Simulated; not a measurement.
# GdS: single-point calculation (part 1 of 2)

GdS (2 atoms in the cell), computed with DFT, LDA, all-electron LAPW, scalar-relativistic, spin-polarised.

The structure derives from a Materials Project entry. It belongs to a series of runs on one base structure; here: total moment held at 0 μB, LAPW.

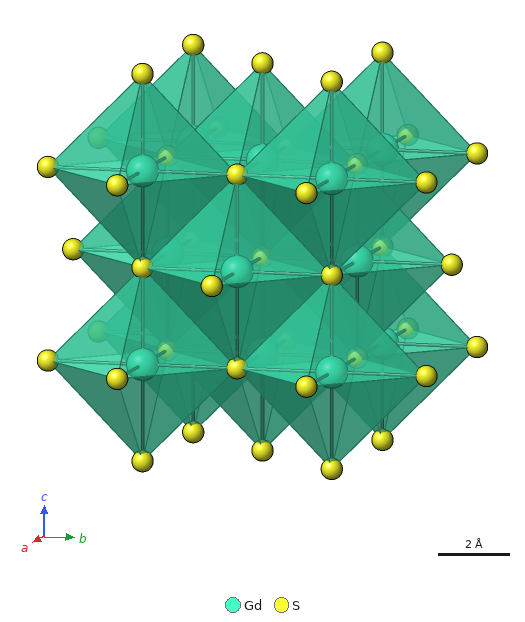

*The input geometry (polyhedral view of the cell 4 times as large as that of the calculation, set on its symmetry axes, seen slightly off an axis; polyhedra are completed across the faces of the cell).*

Input
```yaml
crystal:
  lattice:
    - [0.0, 2.7955983963, 2.7955983963]
    - [2.7955983963, 0.0, 2.7955983963]
    - [2.7955983963, 2.7955983963, 0.0]
  atoms:
    - { symbol: Gd, position: [0.0, 0.0, 0.0] }
    - { symbol: S, position: [0.5, 0.5, 0.5] }
magnetization:
  spin_polarized: true
  initial_magnetization: 0.0
  spin_locking: { lock_magnetization: hard }
kpoints:
  mp_grid: { grid: [12, 12, 12] }
scf:
  occupations: { method: fermi_dirac, width: 0.05 }
hamiltonian:
  xc: lda
  pseudopotentials: { kind: all_electron, lapw: { basis_error: 0.001 } }
output:
  forces: true
  stress: true
  eigenvalues: false
```

Run on 1 thread of Arm Neoverse V1, 24 GiB of memory available, shared host.

Command:
```bash
dft run input.yaml --threads 1 --pin off --max-ram 3072MiB --backend cpu --events-out ev --progress --plain --runs-dir out
```

The program's output
```
settings of this run that can trade accuracy for cost: output.eigenvalues: false. Do not mix this run's numbers with those of runs without the same settings; the input reference describes each key
LAPW: plane waves up to 7.381 Å⁻¹, error target 1.0e-3 eV per atom; small_component_spin mean_spin; S in spheres of 1.200 Å, 14 of its electrons in bands, Dirac shells []; Gd in spheres of 1.596 Å, 34 of its electrons in bands, Dirac shells [] (how accurate: hamiltonian.pseudopotentials.lapw.basis_error, Limitations)
band count auto-derived: 31 (N_el = 48.0; filled up to band 24; 29 by the electrons, moments and atoms)
Engine: dft, aarch64-unknown-linux-gnu
Pseudopotentials: kind: all_electron
Pseudopotential: Gd, LAPW, valence charge 34, lapw/all_electron/scalar/gaussian/Gd, Koelling and Harmon's equation, gaussian nucleus
Pseudopotential: S, LAPW, valence charge 14, lapw/all_electron/scalar/gaussian/S, Koelling and Harmon's equation, gaussian nucleus
Functional definition: SPW92
  exchange = slater_x
  correlation = pw_c
Crystal: 2 atoms, lattice volume = 43.697 Å³
Basis set: ecut = 207.5384578969719 eV, 307 PW (Γ), exchange–correlation at level 2
Bands: 31, of which v1, the nominal top of the filled ones, is band 24 counted from 1 (23 counted from 0)
Symmetry: 48 space group operations
Space group: Fm-3m (ITA 225), of the structure as read, at distance tolerance 3.5e-5 Å
k-points: 72 of 1728
Non-local potential: Gd, projectors of the file, none
Non-local potential: S, projectors of the file, none
Initial density: superposition of atomic densities (chi_scale 0.1, normalization cell, long waves kept (reshape's long-wave potential 0.00 eV rms))
Initial wavefunctions: plane waves of lowest kinetic energy (no species holds an atomic orbital)
Functional: x = slater, c = lda
iter 1 solved again at ethr=9.35e-4 eV; its pass at ethr=1.00e-1 eV (dr2=4.49e-1 eV) is discarded
SCF iter   1: F=—  HF=-317317.404793 eV  |F-HF|=—  |Δ(HF+E_count)|=         —  Δρ=1.36e-2 (↑1.36e-2 ↓1.36e-2)  dr2=4.48e-1  dr2_m=0.00e0  M=0.000 μB ∫|m|=0.000 μB  β_m=0.30  ethr=9.35e-4  ⟨swp⟩=2.1  Hψ=13949  notcnv=0
preconditioner: auto → Kerker (q_TF=auto, 2.771 Å⁻¹)  [metal: Δε(μ)=0.003 eV  Ē_g=9.867 eV  σ=0.050 eV  W_gap=0.01  n_scr=14 (ndim 8)  ℏωp=26.3 eV  f_vac=0.000  D(μ)=46.60/eV (n_scr^D=1988)]
spin=Collinear: Kerker preconditioning applied to the charge; magnetization (m = ρ↑ − ρ↓) channel mixes plain (no charge-response kernel on spin).
SCF iter   2: F=—  HF=-317320.076260 eV  |F-HF|=—  |Δ(HF+E_count)|=    2.67e0  Δρ=3.71e-2 (↑3.71e-2 ↓3.71e-2)  dr2=4.48e0  dr2_m=0.00e0  M=0.000 μB ∫|m|=0.000 μB  β_m=0.18  ethr=9.33e-4  ⟨swp⟩=3.0  Hψ=7804  notcnv=0  recentre
SCF iter   3: F=—  HF=-317316.368631 eV  |F-HF|=—  |Δ(HF+E_count)|=    3.71e0  Δρ=1.01e-2 (↑1.01e-2 ↓1.01e-2)  dr2=2.83e-1  dr2_m=0.00e0  M=0.000 μB ∫|m|=0.000 μB  β_m=0.25  ethr=9.33e-4  ⟨swp⟩=3.0  Hψ=7441  notcnv=0
SCF iter   4: F=—  HF=-317316.168509 eV  |F-HF|=—  |Δ(HF+E_count)|=   2.00e-1  Δρ=7.20e-3 (↑7.20e-3 ↓7.20e-3)  dr2=1.76e-1  dr2_m=0.00e0  M=0.000 μB ∫|m|=0.000 μB  β_m=0.19  ethr=5.89e-4  ⟨swp⟩=2.0  Hψ=6405  notcnv=0
SCF iter   5: F=—  HF=-317316.696036 eV  |F-HF|=—  |Δ(HF+E_count)|=         —  Δρ=1.17e-2 (↑1.17e-2 ↓1.17e-2)  dr2=4.27e-1  dr2_m=0.00e0  M=0.000 μB ∫|m|=0.000 μB  β_m=0.45  ethr=3.67e-4  ⟨swp⟩=2.1  Hψ=6998  notcnv=0
the basis was enlarged: its passes take 1.2 MiB over the memory plan, 2 of 2 planned eigensolver slots
SCF iter   6: F=—  HF=-317316.126615 eV  |F-HF|=—  |Δ(HF+E_count)|=   5.69e-1  Δρ=3.00e-3 (↑3.00e-3 ↓3.00e-3)  dr2=2.74e-2  dr2_m=0.00e0  M=0.000 μB ∫|m|=0.000 μB  β_m=0.54  ethr=3.67e-4  ⟨swp⟩=2.1  Hψ=6835  notcnv=0
SCF iter   7: F=—  HF=-317316.164165 eV  |F-HF|=—  |Δ(HF+E_count)|=   3.76e-2  Δρ=2.95e-3 (↑2.95e-3 ↓2.95e-3)  dr2=2.16e-2  dr2_m=0.00e0  M=0.000 μB ∫|m|=0.000 μB  β_m=0.58  ethr=5.72e-5  ⟨swp⟩=2.0  Hψ=7049  notcnv=0  recentre
SCF iter   8: F=—  HF=-317316.128476 eV  |F-HF|=—  |Δ(HF+E_count)|=   3.57e-2  Δρ=1.50e-3 (↑1.50e-3 ↓1.50e-3)  dr2=5.85e-3  dr2_m=0.00e0  M=0.000 μB ∫|m|=0.000 μB  β_m=0.76  ethr=4.51e-5  ⟨swp⟩=2.0  Hψ=6804  notcnv=0
iter 9 solved again at ethr=5.26e-7 eV; its pass at ethr=1.22e-5 eV (dr2=2.53e-4 eV) is discarded
SCF iter   9: F=—  HF=-317316.116671 eV  |F-HF|=—  |Δ(HF+E_count)|=   1.18e-2  Δρ=3.02e-4 (↑3.02e-4 ↓3.02e-4)  dr2=2.53e-4  dr2_m=0.00e0  M=0.000 μB ∫|m|=0.000 μB  β_m=0.78  ethr=5.26e-7  ⟨swp⟩=2.0  Hψ=11670  notcnv=0
SCF iter  10: F=—  HF=-317316.116367 eV  |F-HF|=—  |Δ(HF+E_count)|=   3.04e-4  Δρ=5.03e-5 (↑5.03e-5 ↓5.03e-5)  dr2=6.50e-6  dr2_m=0.00e0  M=0.000 μB ∫|m|=0.000 μB  β_m=0.89  ethr=5.26e-7  ⟨swp⟩=2.0  Hψ=6988  notcnv=0
SCF iter  11: F=—  HF=-317316.116364 eV  |F-HF|=—  |Δ(HF+E_count)|=   2.64e-6  Δρ=2.25e-5 (↑2.25e-5 ↓2.25e-5)  dr2=1.33e-6  dr2_m=0.00e0  M=0.000 μB ∫|m|=0.000 μB  β_m=0.94  ethr=1.35e-8  ⟨swp⟩=2.0  Hψ=6989  notcnv=0
SCF iter  12: F=—  HF=-317316.116365 eV  |F-HF|=—  |Δ(HF+E_count)|=   2.74e-7  Δρ=1.18e-5 (↑1.18e-5 ↓1.18e-5)  dr2=4.96e-7  dr2_m=0.00e0  M=0.000 μB ∫|m|=0.000 μB  β_m=0.93  ethr=2.77e-9  ⟨swp⟩=2.1  Hψ=6993  notcnv=0
SCF iter  13: F=—  HF=-317316.116364 eV  |F-HF|=—  |Δ(HF+E_count)|=   2.38e-7  Δρ=4.38e-6 (↑4.38e-6 ↓4.38e-6)  dr2=6.66e-8  dr2_m=0.00e0  M=0.000 μB ∫|m|=0.000 μB  β_m=0.96  ethr=1.03e-9  ⟨swp⟩=2.0  Hψ=6988  notcnv=0
SCF iter  14: F=-317316.116364 eV  HF=-317316.116364 eV  |F-HF|=1.39e-8  |Δ(HF+E_count)|=   3.49e-8  Δρ=8.41e-7 (↑8.41e-7 ↓8.41e-7)  dr2=1.30e-9  dr2_m=0.00e0  M=0.000 μB ∫|m|=0.000 μB  ethr=1.39e-10  ⟨swp⟩=2.0  Hψ=6988  notcnv=0
SCF 1 converged in 14 iterations: F = -317316.116364 eV  dr2 = 1.30e-9
Following the negative reading down, search 1: the free energy F (with its fill's electron-count term) along its direction. At the converged state itself: F - F(close) = +2.910e-10 eV
  point 1 (+, 4.0e-4 eV away): F - F(close) = -2.126e-3 eV
  point 2 (+, 1.6e-3 eV away): F - F(close) = -8.416e-3 eV
  point 3 (+, 6.4e-3 eV away): F - F(close) = -3.246e-2 eV
  point 4 (+, 2.6e-2 eV away): F - F(close) = -1.143e-1 eV
  point 5 (+, 1.0e-1 eV away): F - F(close) = -3.269e-1 eV
  point 6 (+, 4.1e-1 eV away): F - F(close) = -6.498e-1 eV
  point 7 (+, 1.6e0 eV away): F - F(close) = -7.662e-1 eV
  point 8 (+, 6.6e0 eV away): F - F(close) = -7.240e-1 eV
  point 9 (+, 2.6e1 eV away): F - F(close) = -3.878e-1 eV
Initial density: handed on by an earlier stage of this run
Initial wavefunctions: those handed on with the density
iter 1 solved again at ethr=4.96e-4 eV; its pass at ethr=1.00e-1 eV (dr2=2.38e-1 eV) is discarded
SCF iter   1: F=—  HF=-317317.363990 eV  |F-HF|=—  |Δ(HF+E_count)|=         —  Δρ=1.07e-2 (↑7.52e-3 ↓1.07e-2)  dr2=2.39e-1  dr2_m=1.03e-3  M=0.000 μB ∫|m|=2.490 μB  β_m=0.30  ethr=4.96e-4  ⟨swp⟩=2.0  Hψ=20077  notcnv=0
preconditioner: auto → Kerker (q_TF=auto, 2.771 Å⁻¹)  [metal: Δε(μ)=0.016 eV  Ē_g=10.208 eV  σ=0.050 eV  W_gap=0.08  n_scr=14 (ndim 8)  ℏωp=26.3 eV  f_vac=0.021  D(μ)=4.74/eV (n_scr^D=58)]
spin=Collinear: Kerker preconditioning applied to the charge; magnetization (m = ρ↑ − ρ↓) channel mixes plain (no charge-response kernel on spin).
SCF iter   2: F=—  HF=-317318.581001 eV  |F-HF|=—  |Δ(HF+E_count)|=         —  Δρ=1.68e-2 (↑1.43e-2 ↓1.68e-2)  dr2=7.67e-1  dr2_m=9.26e-4  M=0.000 μB ∫|m|=2.273 μB  β_m=0.30  ethr=4.96e-4  ⟨swp⟩=3.0  Hψ=14925  notcnv=0
the basis was enlarged: its passes take 1.5 MiB over the memory plan, 2 of 2 planned eigensolver slots
iter 3 solved again at ethr=1.31e-5 eV; its pass at ethr=4.96e-4 eV (dr2=6.29e-3 eV) is discarded
SCF iter   3: F=—  HF=-317316.986158 eV  |F-HF|=—  |Δ(HF+E_count)|=    1.59e0  Δρ=2.00e-3 (↑2.00e-3 ↓1.11e-3)  dr2=6.28e-3  dr2_m=1.23e-4  M=0.000 μB ∫|m|=2.489 μB  β_m=0.56  ethr=1.31e-5  ⟨swp⟩=2.0  Hψ=23191  notcnv=0
SCF iter   4: F=—  HF=-317316.982998 eV  |F-HF|=—  |Δ(HF+E_count)|=   3.16e-3  Δρ=2.39e-3 (↑8.77e-4 ↓2.39e-3)  dr2=7.57e-3  dr2_m=2.37e-4  M=0.000 μB ∫|m|=2.537 μB  β_m=0.57  ethr=1.31e-5  ⟨swp⟩=3.0  Hψ=14627  notcnv=0
SCF iter   5: F=—  HF=-317316.987719 eV  |F-HF|=—  |Δ(HF+E_count)|=   4.72e-3  Δρ=1.77e-3 (↑1.71e-3 ↓1.77e-3)  dr2=8.27e-3  dr2_m=6.76e-7  M=0.000 μB ∫|m|=2.580 μB  β_m=0.59  ethr=1.31e-5  ⟨swp⟩=2.0  Hψ=13411  notcnv=0
SCF iter   6: F=—  HF=-317316.976860 eV  |F-HF|=—  |Δ(HF+E_count)|=   1.09e-2  Δρ=1.12e-3 (↑1.12e-3 ↓8.71e-4)  dr2=2.63e-3  dr2_m=6.89e-6  M=0.000 μB ∫|m|=2.581 μB  β_m=0.55  ethr=1.31e-5  ⟨swp⟩=2.0  Hψ=13387  notcnv=0
SCF iter   7: F=—  HF=-317316.972874 eV  |F-HF|=—  |Δ(HF+E_count)|=   3.99e-3  Δρ=5.05e-4 (↑5.05e-4 ↓4.03e-4)  dr2=5.52e-4  dr2_m=1.26e-6  M=0.000 μB ∫|m|=2.567 μB  β_m=0.41  ethr=5.48e-6  ⟨swp⟩=2.0  Hψ=13544  notcnv=0
SCF iter   8: F=—  HF=-317316.972210 eV  |F-HF|=—  |Δ(HF+E_count)|=   6.65e-4  Δρ=1.89e-4 (↑1.89e-4 ↓1.80e-4)  dr2=9.82e-5  dr2_m=2.09e-8  M=0.000 μB ∫|m|=2.560 μB  β_m=0.60  ethr=1.15e-6  ⟨swp⟩=2.0  Hψ=13791  notcnv=0
SCF iter   9: F=—  HF=-317316.972153 eV  |F-HF|=—  |Δ(HF+E_count)|=   5.68e-5  Δρ=7.90e-5 (↑7.90e-5 ↓7.70e-5)  dr2=1.85e-5  dr2_m=2.69e-9  M=0.000 μB ∫|m|=2.557 μB  β_m=0.80  ethr=2.05e-7  ⟨swp⟩=2.0  Hψ=13791  notcnv=0
SCF iter  10: F=—  HF=-317316.972152 eV  |F-HF|=—  |Δ(HF+E_count)|=   3.66e-7  Δρ=2.37e-5 (↑2.34e-5 ↓2.37e-5)  dr2=1.14e-6  dr2_m=9.59e-10  M=0.000 μB ∫|m|=2.556 μB  β_m=0.88  ethr=3.86e-8  ⟨swp⟩=2.0  Hψ=13792  notcnv=0
SCF iter  11: F=—  HF=-317316.972150 eV  |F-HF|=—  |Δ(HF+E_count)|=   2.13e-6  Δρ=7.96e-6 (↑7.79e-6 ↓7.96e-6)  dr2=1.11e-7  dr2_m=1.86e-10  M=0.000 μB ∫|m|=2.557 μB  β_m=0.94  ethr=2.37e-9  ⟨swp⟩=2.0  Hψ=13794  notcnv=0
SCF iter  12: F=—  HF=-317316.972150 eV  |F-HF|=—  |Δ(HF+E_count)|=   1.93e-7  Δρ=2.94e-6 (↑2.58e-6 ↓2.94e-6)  dr2=1.25e-8  dr2_m=1.01e-10  M=-0.000 μB ∫|m|=2.557 μB  β_m=0.84  ethr=2.32e-10  ⟨swp⟩=2.2  Hψ=13822  notcnv=0
SCF iter  13: F=-317316.972150 eV  HF=-317316.972150 eV  |F-HF|=1.95e-8  |Δ(HF+E_count)|=   8.94e-8  Δρ=1.98e-6 (↑1.87e-6 ↓1.98e-6)  dr2=1.49e-8  dr2_m=2.83e-12  M=-0.000 μB ∫|m|=2.557 μB  ethr=2.60e-11  ⟨swp⟩=2.8  Hψ=14054  notcnv=0
SCF 2 converged in 13 iterations: F = -317316.972150 eV  dr2 = 1.49e-8
The result is that of the SCF that stage 1 started: 0.86 eV lower in free energy than the state whose close was followed first; 14 iterations were spent on what was left
Symmetry: 16 space group operations
k-points: 163 of 1728
Initial density: read from a saved state, or passed on in memory by an earlier SCF of this step, an earlier step, the calling program or the single point that the run made first
Initial wavefunctions: those read from a saved state, or passed on in memory by an earlier step or the calling program
iter 1 solved again at ethr=1.77e-11 eV; its pass at ethr=2.08e-6 eV (dr2=8.48e-9 eV) is discarded
SCF iter   1: F=—  HF=-317316.972150 eV  |F-HF|=—  |Δ(HF+E_count)|=         —  Δρ=1.66e-6 (↑1.53e-6 ↓1.66e-6)  dr2=8.48e-9  dr2_m=2.87e-12  M=-0.000 μB ∫|m|=2.557 μB  ethr=1.77e-11  ⟨swp⟩=3.4  Hψ=51311  notcnv=0
the basis was enlarged: its passes take 2.6 MiB over the memory plan, 2 of 2 planned eigensolver slots
preconditioner: auto → Kerker (q_TF=auto, 2.771 Å⁻¹)  [metal: Δε(μ)=0.010 eV  Ē_g=10.186 eV  σ=0.050 eV  W_gap=0.05  n_scr=14 (ndim 8)  ℏωp=26.3 eV  f_vac=0.014  D(μ)=5.83/eV (n_scr^D=88)]
spin=Collinear: Kerker preconditioning applied to the charge; magnetization (m = ρ↑ − ρ↓) channel mixes plain (no charge-response kernel on spin).
iter 2 solved again at ethr=5.02e-8 eV; its pass at ethr=2.08e-6 eV (dr2=2.41e-5 eV) is discarded
SCF iter   2: F=—  HF=-317317.029858 eV  |F-HF|=—  |Δ(HF+E_count)|=   5.77e-2  Δρ=2.58e-4 (↑1.54e-4 ↓2.58e-4)  dr2=2.41e-5  dr2_m=1.43e-5  M=-0.000 μB ∫|m|=2.619 μB  ethr=5.02e-8  ⟨swp⟩=2.0  Hψ=56965  notcnv=0
SCF iter   3: F=—  HF=-317317.111118 eV  |F-HF|=—  |Δ(HF+E_count)|=   8.13e-2  Δρ=2.67e-4 (↑2.67e-4 ↓1.80e-4)  dr2=1.00e-4  dr2_m=5.78e-6  M=-0.000 μB ∫|m|=2.772 μB  ethr=2.08e-6  ⟨swp⟩=3.0  Hψ=34796  notcnv=0  defer=1
SCF iter   4: F=—  HF=-317317.113521 eV  |F-HF|=—  |Δ(HF+E_count)|=   2.40e-3  Δρ=9.31e-5 (↑7.57e-5 ↓9.31e-5)  dr2=2.00e-5  dr2_m=2.74e-7  M=0.000 μB ∫|m|=2.763 μB  ethr=2.08e-6  ⟨swp⟩=2.3  Hψ=31552  notcnv=0  defer=1
SCF iter   5: F=—  HF=-317317.113511 eV  |F-HF|=—  |Δ(HF+E_count)|=   1.01e-5  Δρ=1.59e-5 (↑1.59e-5 ↓1.24e-5)  dr2=3.86e-7  dr2_m=3.20e-8  M=0.000 μB ∫|m|=2.763 μB  ethr=7.75e-7  ⟨swp⟩=2.0  Hψ=31457  notcnv=0
SCF iter   6: F=—  HF=-317317.113514 eV  |F-HF|=—  |Δ(HF+E_count)|=   3.09e-6  Δρ=3.30e-6 (↑3.30e-6 ↓2.95e-6)  dr2=2.63e-8  dr2_m=4.46e-10  M=0.000 μB ∫|m|=2.763 μB  ethr=1.57e-8  ⟨swp⟩=2.0  Hψ=31457  notcnv=0
SCF iter   7: F=-317317.113514 eV  HF=-317317.113514 eV  |F-HF|=1.57e-9  |Δ(HF+E_count)|=   3.68e-8  Δρ=5.02e-7 (↑5.02e-7 ↓3.19e-7)  dr2=2.60e-10  dr2_m=3.30e-11  M=0.000 μB ∫|m|=2.762 μB  ethr=1.24e-9  ⟨swp⟩=2.0  Hψ=31459  notcnv=0  defer=1
iter 8 did not close the SCF: its close was put off until two iterations running show no level that it waits for move by more than its bar (scf_convergence_deferred on its scf_iter line)
SCF iter   8: F=-317317.113514 eV  HF=-317317.113514 eV  |F-HF|=2.27e-9  |Δ(HF+E_count)|=   2.39e-9  Δρ=5.52e-7 (↑5.52e-7 ↓2.47e-7)  dr2=2.39e-10  dr2_m=3.26e-11  M=0.000 μB ∫|m|=2.762 μB  ethr=6.67e-12 (applied; sched 1.00e-12)  ⟨swp⟩=3.0  Hψ=37345  notcnv=0
iter 9 did not close the SCF: its close was put off for a basis of augmented plane waves that was refined there (scf_convergence_deferred on its scf_iter line)
SCF iter   9: F=-317317.113514 eV  HF=-317317.113514 eV  |F-HF|=2.33e-10  |Δ(HF+E_count)|=  8.15e-10  Δρ=1.38e-7 (↑4.34e-8 ↓1.38e-7)  dr2=1.16e-11  dr2_m=2.46e-12  M=-0.000 μB ∫|m|=2.762 μB  ethr=1.19e-11  ⟨swp⟩=2.0  Hψ=31457  notcnv=0
SCF iter  10: F=—  HF=-317317.113976 eV  |F-HF|=—  |Δ(HF+E_count)|=         —  Δρ=1.39e-7 (↑3.91e-8 ↓1.39e-7)  dr2=1.50e-11  dr2_m=1.62e-12  M=-0.000 μB ∫|m|=2.763 μB  ethr=5.59e-12 (applied; sched 1.00e-12)  ⟨swp⟩=2.0  Hψ=31460  notcnv=0
the basis was enlarged: its passes take 3.1 MiB over the memory plan, 2 of 2 planned eigensolver slots
SCF iter  11: F=-317317.113977 eV  HF=-317317.113977 eV  |F-HF|=6.40e-10  |Δ(HF+E_count)|=   1.21e-6  Δρ=1.91e-7 (↑1.26e-7 ↓1.91e-7)  dr2=6.14e-11  dr2_m=1.68e-12  M=-0.000 μB ∫|m|=2.763 μB  ethr=7.77e-9  ⟨swp⟩=2.0  Hψ=31457  notcnv=0
SCF iter  12: F=-317317.113977 eV  HF=-317317.113977 eV  |F-HF|=3.96e-9  |Δ(HF+E_count)|=   1.05e-9  Δρ=3.66e-7 (↑2.53e-7 ↓3.66e-7)  dr2=2.63e-10  dr2_m=3.02e-12  M=-0.000 μB ∫|m|=2.763 μB  ethr=6.26e-12 (applied; sched 1.00e-12)  ⟨swp⟩=3.0  Hψ=34801  notcnv=0
SCF 3 converged in 12 iterations: F = -317317.113977 eV  dr2 = 2.63e-10
iter 1 solved again at ethr=1.00e-12 eV; its pass at ethr=1.00e-1 eV (dr2=2.63e-10 eV) is discarded
```

Timing: the run behind this (2 atoms in its input) took 38 min on one thread of Arm Neoverse V1. The machine was shared, and the program was a development build.
